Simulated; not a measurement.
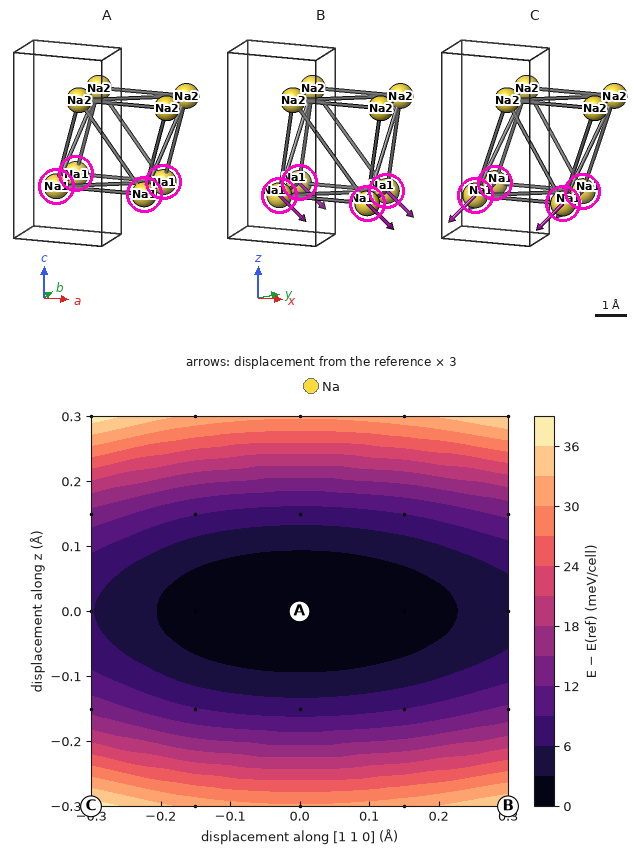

Solid Na (P6_3/mmc): Na1 (one in each cell of 2 atoms) is moved over the plane of the Cartesian directions [1 1 0] and z, all else fixed. The map is interpolated between the computed points (dots). The lettered frames are marked on it. Style: ball-and-stick. Shown: the cell of the calculation, repeated 2 × 2 × 1 with one cell outlined, nearly along the normal of the scanned plane. The ringed atoms are those of the scanned coordinates. Purple arrows: displacements from the reference.

The calculation used DFT PBEsol, scalar-relativistic, plane waves, PAW. Set-up: plane-wave cutoff 420 eV; k-point mesh 12 × 12 × 8; occupations gaussian; smearing width 0.15 eV; no spin polarisation. Energies (free energies at the smearing named) are counted from the cell as listed in its source, which wasn't relaxed.

**Describe the energy landscape.**

In pairs of (displacement along [1 1 0] (Å); displacement along z (Å)): the lowest computed point lies at (0.00, 0.00) (0.0 meV/cell), the highest at (−0.30, −0.30), (−0.30, 0.30) (37.6 meV/cell).  Over the ranges scanned the energy rises more along the second axis, the displacement along z. The frames lie at A (0.00, 0.00): 0.0 meV/cell, B (0.30, −0.30): 36.0 meV/cell, C (−0.30, −0.30): 37.6 meV/cell.

Time and hardware: 15 of the runs behind this (PBEsol single point; inputs of 2 atoms) took 4.6 to 29 s of wall time each (median 19 s), on one thread of Arm Neoverse V1 or Arm Neoverse V2. Launch command: `dft run input.yaml --threads 1 --pin off --max-ram 2560MiB --backend cpu --events-out ev --progress --plain --runs-dir out`. The hosts were shared with other jobs. The program was a development build.
